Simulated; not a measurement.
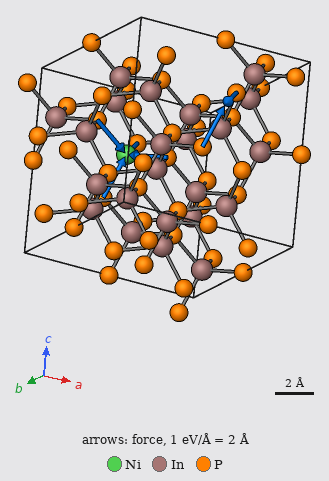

Starting geometry of a defect cell of composition In₂₃NiP₂₄ with the computed forces as blue arrows. Style: ball-and-stick. Shown: the cell of the calculation (origin shifted), from a free direction.

Case: Ni on a In site (b), charge +0, atoms relaxed at the host's cell.

Theory: DFT PBE, scalar-relativistic, plane waves, PAW. (plane-wave cutoff 420 eV; k-point mesh 2 × 2 × 2; occupations gaussian; smearing width 0.01 eV; mesh shifted by (0.5, 0.5, 0.5); collinear spin; atoms relaxed in a fixed cell; force threshold 0.025 eV/Å; at most 45 steps)

Is this structure relaxed? If not, where do the atoms go?

Answer. It isn't relaxed: the largest force vector, on P atoms, is 1.25 eV/Å. The atoms end up moving mostly along the starting forces (cosine between the two patterns 0.93). Over 4 geometry steps the energy falls by 0.841 eV per cell of the calculation. Largest force component: 1.3 eV/Å at the start, 0.0059 eV/Å at the end. The largest moves, 0.28 Å, are those of P atoms. Largest moves by element: P 0.28 Å, In 0.08 Å, Ni 0.01 Å. The cell doesn't change. Near-neighbour distances that change, for instance: Ni–P 2.578 → 2.301 Å, In–P 2.578 → 2.615 Å, In–P 2.587 → 2.600 Å, In–P 2.578 → 2.587 Å. Among the angles between lasting bonds that change: P–In–P 109.6° → 115.8°, In–P–In 109.6° → 103.6°, P–In–P 109.3° → 114.8°.

Timing: a run of the PBE relaxation behind this (48 atoms in its input) took 8.5 min on 4 threads of Arm Neoverse V2, with a peak memory of 3.8 GiB. Launch command: `dft run input.yaml --threads 4 --pin off --max-ram 6144MiB --backend cpu --events-out ev --progress --plain --runs-dir out`. The machine was shared, and the program was a development build.
